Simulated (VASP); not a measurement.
**Dielectric calculation, with input and output: WO3**

- system: WO3 (P4/nmm, 8 atoms in the cell)
- method: Kohn-Sham DFT of a periodic cell, PBEsol, VASP PAW PBE potentials, recommended (VASP 6.6.1)

The structure derives from an entry of the Crystallography Open Database. The run did not end well. It belongs to a series of runs on one base structure; here: grid = ENCUT=650 k=6x6x8 EDIFF=1e-08 PREC=Accurate LREAL=False SIGMA=0.01.

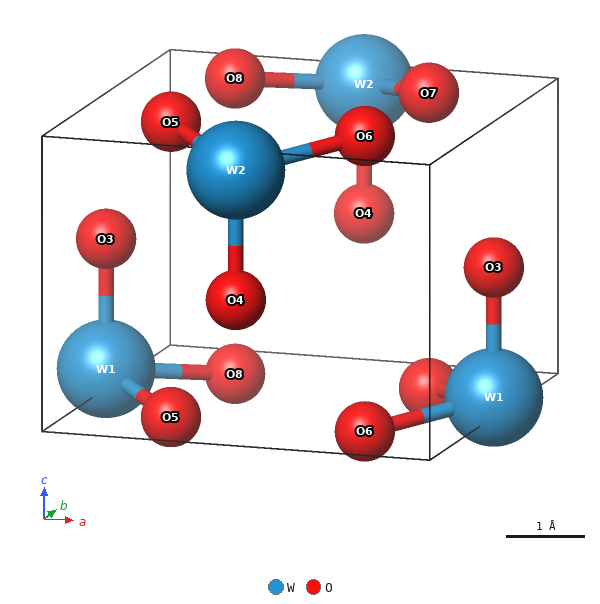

The input geometry (ball-and-stick view of the cell of the calculation, seen slightly off an axis; atoms are numbered from 1 in the order of the input).

**INCAR**
```
ALGO     = Normal         # electronic algorithm
EDIFF    = 1E-8           # SCF threshold, eV
ENCUT    = 650            # plane-wave cutoff, eV
GGA      = PS             # functional
ISIF     = 2              # what is computed and relaxed
ISMEAR   = 0              # smearing method
LASPH    = T              # aspherical terms in the spheres
LCHARG   = F              # write CHGCAR
LEPSILON = T              # dielectric tensor by DFPT
LREAL    = F              # projectors in reciprocal space
LWAVE    = F              # write WAVECAR
NELM     = 100            # most SCF steps
PREC     = Accurate       # precision mode
SIGMA    = 0.01           # smearing width, eV
```

**KPOINTS**
```
k-points
0
Gamma
  6 6 8
```

**POSCAR**
```
WO3
1.0
    5.3031000000      0.0000000000      0.0000000000
    0.0000000000      5.3031000000      0.0000000000
    0.0000000000      0.0000000000      3.9348000000
W O
2 6
Direct
    0.0000000000      0.5000000000      0.0664000000
    0.5000000000      0.0000000000      0.9336000000
    0.0000000000      0.5000000000      0.5060000000
    0.5000000000      0.0000000000      0.4940000000
    0.2500000000      0.2500000000      0.0000000000
    0.7500000000      0.2500000000      0.0000000000
    0.7500000000      0.7500000000      0.0000000000
    0.2500000000      0.7500000000      0.0000000000
```

Machine: 1 thread of Intel Xeon @ 2.90GHz (Ice Lake), 64 GiB of memory available, shared host.

Launched with:
```bash
cat potpaw_PBE.64/W_sv/POTCAR potpaw_PBE.64/O/POTCAR > POTCAR
mpirun -np 1 vasp_std > vasp.out
```

**OSZICAR**
```
N       E                     dE             d eps       ncg     rms          rms(c)
DAV:   1     0.790766077670E+03    0.79077E+03   -0.42175E+04  3920   0.205E+03
DAV:   2    -0.292982090741E+02   -0.82006E+03   -0.79298E+03  4564   0.546E+02
DAV:   3    -0.911919234463E+02   -0.61894E+02   -0.61325E+02  4396   0.152E+02
DAV:   4    -0.925340713664E+02   -0.13421E+01   -0.13381E+01  4396   0.241E+01
DAV:   5    -0.925615117036E+02   -0.27440E-01   -0.27432E-01  4222   0.340E+00    0.730E+01
DAV:   6    -0.769887417449E+02    0.15573E+02   -0.81890E+01  4482   0.611E+01    0.191E+01
DAV:   7    -0.763750753641E+02    0.61367E+00   -0.84676E+00  4114   0.187E+01    0.171E+01
DAV:   8    -0.760933024103E+02    0.28177E+00   -0.13372E+00  4420   0.955E+00    0.288E+00
DAV:   9    -0.760616707787E+02    0.31632E-01   -0.11492E-01  4408   0.274E+00    0.539E-01
DAV:  10    -0.760619751957E+02   -0.30442E-03   -0.19562E-02  4486   0.109E+00    0.707E-01
DAV:  11    -0.760617129733E+02    0.26222E-03   -0.36584E-03  4338   0.503E-01    0.590E-02
DAV:  12    -0.760618620395E+02   -0.14907E-03   -0.24631E-04  4392   0.104E-01    0.207E-02
DAV:  13    -0.760618981196E+02   -0.36080E-04   -0.45291E-05  4336   0.440E-02    0.192E-02
DAV:  14    -0.760619006809E+02   -0.25614E-05   -0.51762E-06  4396   0.168E-02    0.367E-03
DAV:  15    -0.760619014283E+02   -0.74742E-06   -0.13226E-06  4528   0.711E-03    0.218E-03
DAV:  16    -0.760619013715E+02    0.56882E-07   -0.26804E-07  4506   0.305E-03    0.611E-04
DAV:  17    -0.760619013784E+02   -0.69467E-08   -0.19053E-08  3118   0.921E-04
   1 F= -.76061901E+02 E0= -.76061901E+02  d E =-.277772E-77
 Linear response reoptimize wavefunctions
DAV:   1    -0.760619013871E+02   -0.87002E-08   -0.41444E-09  2566   0.414E-04
DAV:   2    -0.760619013871E+02   -0.18190E-10   -0.49724E-10  2296   0.140E-04
 Linear response G [H, r] |phi>, progress :
  Direction:   1
       N       E                     dE             d eps       ncg     rms
RMM:   1    -0.289187711309E+03   -0.28919E+03   -0.65826E+03  5782   0.561E+02
RMM:   2    -0.286146900172E+03    0.30408E+01   -0.14387E+02  6195   0.542E+01
RMM:   3    -0.287262219960E+03   -0.11153E+01   -0.11926E+01  7358   0.149E+01
RMM:   4    -0.287386866243E+03   -0.12465E+00   -0.11836E+00  7813   0.399E+00
RMM:   5    -0.287387898117E+03   -0.10319E-02   -0.72206E-02  7873   0.996E-01
RMM:   6    -0.287388564539E+03   -0.66642E-03   -0.62628E-03  7836   0.266E-01
RMM:   7    -0.287388610663E+03   -0.46124E-04   -0.65397E-04  7890   0.768E-02
RMM:   8    -0.287388616243E+03   -0.55800E-05   -0.10067E-04  7927   0.231E-02
RMM:   9    -0.287388616945E+03   -0.70232E-06    0.48064E-05  7984   0.821E-03
RMM:  10    -0.287388616596E+03    0.34878E-06   -0.22658E-04  8078   0.386E-03
RMM:  11    -0.287388616170E+03    0.42565E-06    0.38337E-04  7835   0.268E-03
RMM:  12    -0.287388617181E+03   -0.10102E-05    0.18544E-05  6991   0.236E-03
RMM:  13    -0.287388617071E+03    0.10985E-06    0.95728E-05  6099   0.229E-03
RMM:  14    -0.287388616233E+03    0.83754E-06    0.31600E-05  5529   0.227E-03
RMM:  15    -0.287388616569E+03   -0.33542E-06    0.73012E-05  5424   0.226E-03
 Linear response G [H, r] |phi>, progress :
  Direction:   2
       N       E                     dE             d eps       ncg     rms
RMM:   1    -0.299824858598E+03   -0.29982E+03   -0.65880E+03  5921   0.564E+02
```

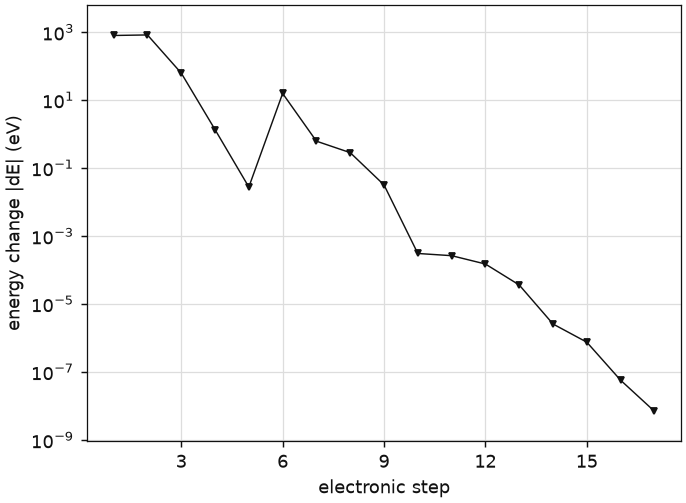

Convergence of the self-consistent field: energy change |dE| against the electronic step. It takes 17 electronic steps. The density is held fixed in the first few steps, and dE rises again when its update begins.

**Parts of OUTCAR**
```
EDIFF = 1E-8
   ENCUT = 650
   GGA = PS
   ISIF = 2
   ISMEAR = 0
   LASPH = T
   LEPSILON = T
   LREAL = F
   NELM = 100
   PREC = Accurate

 Found     50 irreducible k-points:

 Following reciprocal coordinates:
            Coordinates               Weight
  0.000000  0.000000  0.000000      1.000000
  0.166667  0.000000  0.000000      4.000000
  0.333333  0.000000  0.000000      4.000000
  0.500000  0.000000  0.000000      2.000000
  0.166667  0.166667  0.000000      4.000000
  0.333333  0.166667  0.000000      8.000000
   k-points           NKPTS =     50   k-points in BZ     NKDIM =     50   number of bands    NBANDS=     38
   number of dos      NEDOS =    301   number of ions     NIONS =      8
   total plane-waves  NPLWV =  82944
   dimension x,y,z NGX =    48 NGY =   48 NGZ =   36
   dimension x,y,z NGXF=    96 NGYF=   96 NGZF=   72
   ions per type =               2   6
   NGX,Y,Z   is equivalent  to a cutoff of  15.05, 15.05, 15.21 a.u.
   NGXF,Y,Z  is equivalent  to a cutoff of  30.09, 30.09, 30.42 a.u.
 SYSTEM =  unknown system
   PREC   = accura    normal or accurate (medium, high low for compatibility)
   ISTART =      0    job   : 0-new  1-cont  2-samecut
   ICHARG =      2    charge: 1-file 2-atom 10-const
   ISPIN  =      1    spin polarized calculation?
   LNONCOLLINEAR =      F non collinear calculations
   LSORBIT =      F    spin-orbit coupling
   LASPH  =      T    aspherical Exc in radial PAW
   ENCUT  =  650.0 eV  47.77 Ry    6.91 a.u.  11.02 11.02  8.18*2*pi/ulx,y,z
   NELM   =    100;   NELMIN=  2; NELMDL= -5     # of ELM steps
   EDIFF  = 0.1E-07   stopping-criterion for ELM
   LREAL  =      F    real-space projection
   EDIFFG = 0.1E-06   stopping-criterion for IOM
   NSW    =      0    number of steps for IOM
   IBRION =     -1    ionic relax: 0-MD 1-quasi-New 2-CG
   NFREE  =      0    steps in history (QN), initial steepest desc. (CG)
   ISIF   =      2    stress and relaxation
   ISYM   =      2    0-nonsym 1-usesym 2-fastsym
   POTIM  = 0.5000    time-step for ionic-motion
   TEBEG  =    0.0;   TEEND  =   0.0 temperature during run
   PSTRESS=    0.0 pullay stress
   NELECT =      64.0000    total number of electrons
   NUPDOWN=      -1.0000    fix difference up-down
   EMIN   =  10.00;   EMAX   =-10.00  energy-range for DOS
   EFERMI =   0.00;   METHOD = LEGACY
   ISMEAR =     0;   SIGMA  =   0.01  broadening in eV -4-tet -1-fermi 0-gaus
   EFERMI_NEDOS =   21; number of points for ismear=-14 and -15
   IALGO  =     38    algorithm
   IMIX   =      4    mixing-type and parameters
     AMIX     =   0.40;   BMIX     =  1.00
     AMIX_MAG =   1.60;   BMIX_MAG =  1.00
  volume/ion in A,a.u.               =      13.83        93.34
  Fermi-wavevector in a.u.,A,eV,Ry     =   1.363978  2.577545 25.312771  1.860436
  Thomas-Fermi vector in A             =   2.490334
   LORBIT       =      0    0 simple, 1 ext, 2 COOP (PROOUT), +10 PAW based schemes
   GGA     = PS    functional components
   LHFCALC =     F    Hartree Fock is set to
   AEXX    =    0.0000 exact exchange contribution
   IVDW    =     0    specifies the selected vdW correction
   LEPSILON=     T    determine dielectric tensor
   LRPA    =     F    only Hartree local field effects (RPA)
 non-spin polarized calculation
 Gauss-broadening in eV      SIGMA  =   0.01
  energy-cutoff  :      650.00
  volume of cell :      110.66
 maximum number of plane-waves:      4190
 NGX is ok and might be reduce to    48
   NGX = 23   NGY = 23   NGZ = 17

 number of electron      64.0000012 magnetization

 Free energy of the ion-electron system (eV)
  ---------------------------------------------------
  ext. energy  EPLUGINS =         0.00000000
  ---------------------------------------------------
  free energy    TOTEN  =       -76.06190138 eV

  energy without entropy =      -76.06190138  energy(sigma->0) =      -76.06190138

 E-fermi :   1.7827     XC(G=0):  -9.8912     alpha+bet : -9.2812

 val. band max:        1.6531061180   @ k =   0.0000   0.0000   0.5000
 cond. band min:       2.2011974019   @ k =   0.0000   0.0000   0.0000
 fundamental gap:      0.5480912840
 Fermi energy:         1.7826613449

 k-point     1 :       0.0000    0.0000    0.0000
  band No.  band energies     occupation
      1     -73.0637      2.00000
      2     -73.0624      2.00000
      3     -37.4542      2.00000
      4     -37.4504      2.00000
      5     -37.3607      2.00000
      6     -37.3607      2.00000
      7     -37.2828      2.00000
      8     -37.2828      2.00000
      9     -16.8555      2.00000
     10     -16.1350      2.00000
     11     -16.0073      2.00000
     12     -15.9200      2.00000
     13     -14.7771      2.00000
     14     -14.7771      2.00000
     15      -5.5892      2.00000
     16      -5.2987      2.00000
     17      -4.0868      2.00000
     18      -2.5236      2.00000
     19      -2.5236      2.00000
     20      -1.6821      2.00000
     21      -1.3826      2.00000
     22      -1.3826      2.00000
     23      -1.2881      2.00000
     24      -1.2881      2.00000
     25      -0.9981      2.00000
     26      -0.0317      2.00000
     27      -0.0317      2.00000
     28       0.0483      2.00000
     29       0.3866      2.00000
     30       0.4700      2.00000
     31       0.4700      2.00000
     32       1.6452      2.00000
     33       2.2012      0.00000
     34       3.2190      0.00000
     35       3.2190      0.00000
     36       6.5665      0.00000
     37       6.6630      0.00000
     38       6.6630      0.00000

 k-point     2 :       0.1667    0.0000    0.0000
  band No.  band energies     occupation
      1     -73.0636      2.00000
      2     -73.0625      2.00000
      3     -37.4541      2.00000
      4     -37.4507      2.00000
      5     -37.3555      2.00000
      6     -37.3554      2.00000
      7     -37.2881      2.00000
      8     -37.2881      2.00000
      9     -16.7732      2.00000
     10     -16.1498      2.00000
     11     -15.9388      2.00000
     12     -15.8988      2.00000
     13     -14.9178      2.00000
     14     -14.8785      2.00000
     15      -5.3347      2.00000
     16      -5.0302      2.00000
     17      -3.9231      2.00000
     18      -2.5554      2.00000
     19      -2.5065      2.00000
     20      -1.7389      2.00000
     21      -1.5748      2.00000
     22      -1.5237      2.00000
     23      -1.3106      2.00000
     24      -1.2292      2.00000
     25      -0.9817      2.00000
     26      -0.2214      2.00000
     27      -0.1659      2.00000
     28      -0.1420      2.00000
     29      -0.0451      2.00000
     30       0.1825      2.00000
     31       0.4268      2.00000
     32       1.5090      2.00000
     33       2.8663      0.00000
     34       3.4589      0.00000
     35       3.5579      0.00000
     36       6.3271      0.00000
     37       6.4238      0.00000
     38       6.8488      0.00000

 k-point     3 :       0.3333    0.0000    0.0000
  band No.  band energies     occupation
      1     -73.0634      2.00000
      2     -73.0627      2.00000
      3     -37.4537      2.00000
      4     -37.4516      2.00000
      5     -37.3413      2.00000
      6     -37.3411      2.00000
      7     -37.3024      2.00000
      8     -37.3023      2.00000
      9     -16.5610      2.00000
     10     -16.2039      2.00000
     11     -15.8169      2.00000
     12     -15.7439      2.00000
     13     -15.2578      2.00000
     14     -15.1373      2.00000
     15      -4.6353      2.00000
     16      -4.3338      2.00000
     17      -3.4239      2.00000
     18      -2.8047      2.00000
     19      -2.7612      2.00000
     20      -1.9253      2.00000
     21      -1.8498      2.00000
     22      -1.7721      2.00000
     23      -1.4122      2.00000
     24      -1.3952      2.00000
     25      -1.1062      2.00000
     26      -0.9157      2.00000
     27      -0.3719      2.00000
     28      -0.3415      2.00000
     29      -0.2340      2.00000
     30      -0.1771      2.00000
     31       0.5389      2.00000
     32       1.1904      2.00000
     33       3.9661      0.00000
     34       4.0693      0.00000
     35       4.3045      0.00000
     36       5.7034      0.00000
     37       5.8878      0.00000
     38       6.1017      0.00000

 k-point     4 :       0.5000    0.0000    0.0000
  band No.  band energies     occupation
      1     -73.0631      2.00000
      2     -73.0631      2.00000
      3     -37.4528      2.00000
      4     -37.4528      2.00000
      5     -37.3219      2.00000
      6     -37.3219      2.00000
      7     -37.3217      2.00000
      8     -37.3217      2.00000
      9     -16.3342      2.00000
     10     -16.3342      2.00000
     11     -15.6097      2.00000
     12     -15.6097      2.00000
     13     -15.4562      2.00000
     14     -15.4562      2.00000
     15      -3.6632      2.00000
     16      -3.6632      2.00000
     17      -3.4857      2.00000
     18      -3.4857      2.00000
     19      -2.5783      2.00000
     20      -2.5783      2.00000
     21      -1.9234      2.00000
     22      -1.9234      2.00000
     23      -1.6268      2.00000
     24      -1.6268      2.00000
     25      -0.9839      2.00000
     26      -0.9839      2.00000
     27      -0.3815      2.00000
     28      -0.3815      2.00000
     29      -0.3704      2.00000
     30      -0.3704      2.00000
     31       0.8257      2.00000
     32       0.8257      2.00000
     33       4.7994      0.00000
     34       4.7994      0.00000
     35       5.1411      0.00000
     36       5.1411      0.00000
     37       5.1726      0.00000
     38       5.1726      0.00000

 k-point     5 :       0.1667    0.1667    0.0000
  band No.  band energies     occupation
      1     -73.0635      2.00000
      2     -73.0625      2.00000
      3     -37.4539      2.00000
      4     -37.4510      2.00000
      5     -37.3618      2.00000
      6     -37.3402      2.00000
      7     -37.3034      2.00000
      8     -37.2819      2.00000
      9     -16.7214      2.00000
     10     -16.1675      2.00000
     11     -15.9401      2.00000
     12     -15.7914      2.00000
     13     -15.1899      2.00000
     14     -14.7884      2.00000
     15      -5.4746      2.00000
     16      -4.4370      2.00000
     17      -3.7662      2.00000
     18      -2.7775      2.00000
     19      -2.5245      2.00000
     20      -1.8117      2.00000
     21      -1.7942      2.00000
     22      -1.4494      2.00000
     23      -1.3066      2.00000
     24      -1.2160      2.00000
     25      -0.9674      2.00000
     26      -0.4812      2.00000
     27      -0.3426      2.00000
     28      -0.2107      2.00000
     29      -0.0090      2.00000
     30       0.2095      2.00000
     31       0.2223      2.00000
     32       1.3358      2.00000
     33       3.2622      0.00000
     34       3.3772      0.00000
     35       4.1762      0.00000
     36       5.7428      0.00000
     37       6.6395      0.00000
     38       6.6545      0.00000

 k-point     6 :       0.3333    0.1667    0.0000
  band No.  band energies     occupation
      1     -73.0633      2.00000
      2     -73.0628      2.00000
      3     -37.4534      2.00000
      4     -37.4517      2.00000
      5     -37.3573      2.00000
      6     -37.3236      2.00000
      7     -37.3201      2.00000
      8     -37.2864      2.00000
      9     -16.5743      2.00000
     10     -16.2336      2.00000
     11     -15.8981      2.00000
     12     -15.5351      2.00000
     13     -15.5304      2.00000
     14     -14.9129      2.00000
     15      -5.2119      2.00000
     16      -3.5886      2.00000
     17      -3.5094      2.00000
     18      -3.2633      2.00000
     19      -2.5358      2.00000
     20      -1.8923      2.00000
     21      -1.8149      2.00000
     22      -1.7330      2.00000
     23      -1.3828      2.00000
     24      -1.1507      2.00000
     25      -1.1139      2.00000
     26      -0.9752      2.00000
     27      -0.4700      2.00000
     28      -0.3586      2.00000
     29      -0.1644      2.00000
     30       0.0504      2.00000
     31       0.2751      2.00000
     32       0.9541      2.00000
     33       3.5572      0.00000
     34       4.3176      0.00000
     35       5.0020      0.00000
     36       5.0046      0.00000
     37       6.0936      0.00000
     38       6.4098      0.00000

 [... further k-points ...]

  FORCE on cell =-STRESS in cart. coord.  units (eV):
  Direction    XX          YY          ZZ          XY          YZ          ZX
  --------------------------------------------------------------------------------------
  -------------------------------------------------------------------------------------
  Total        1.9912092      1.9912092      5.0006970      0.0000000      0.0000000      0.0000000
  in kB       28.8300351     28.8300351     72.4033777      0.0000000      0.0000000      0.0000000
  external PRESSURE =      43.3544827 kB  Pullay stress =       0.0000000 kB

 VOLUME and BASIS-vectors are now :
 -----------------------------------------------------------------------------
  energy-cutoff  :      650.00
  volume of cell :      110.66
      direct lattice vectors                 reciprocal lattice vectors
     5.303100000  0.000000000  0.000000000     0.188568950  0.000000000  0.000000000
     0.000000000  5.303100000  0.000000000     0.000000000  0.188568950  0.000000000
     0.000000000  0.000000000  3.934800000     0.000000000  0.000000000  0.254142523

 POSITION                                       TOTAL-FORCE (eV/Angst)
 -----------------------------------------------------------------------------------
      0.00000      2.65155      0.26127         0.000000     -0.000000     -1.173421
      2.65155      0.00000      3.67353         0.000000     -0.000000      1.173421
      0.00000      2.65155      1.99101         0.000000     -0.000000      1.404535
      2.65155      0.00000      1.94379         0.000000     -0.000000     -1.404535
      1.32577      1.32577      0.00000         0.000000      0.000000      0.000000
      3.97732      1.32577      0.00000        -0.000000     -0.000000      0.000000
      3.97732      3.97732      0.00000        -0.000000      0.000000      0.000000
      1.32577      3.97732      0.00000         0.000000     -0.000000      0.000000
 -----------------------------------------------------------------------------------
    total drift:                                0.000000     -0.000000     -0.000000

  FREE ENERGIE OF THE ION-ELECTRON SYSTEM (eV)
  ---------------------------------------------------
  free  energy   TOTEN  =       -76.0619013784 eV

  energy  without entropy=      -76.0619013784  energy(sigma->0) =      -76.06190138

------------------------ aborting loop because EDIFF is reached ----------------------------------------
```

**Outcome**

- outcome: stopped at the time limit
- space group (tolerance 0.01 Å): P4/nmm (129)
- wall time: 18 min

Settings chosen away from the usual ones: grid = ENCUT=650 k=6x6x8 EDIFF=1e-08 PREC=Accurate LREAL=False SIGMA=0.01. The run was cut off by its time limit, so the output is incomplete.
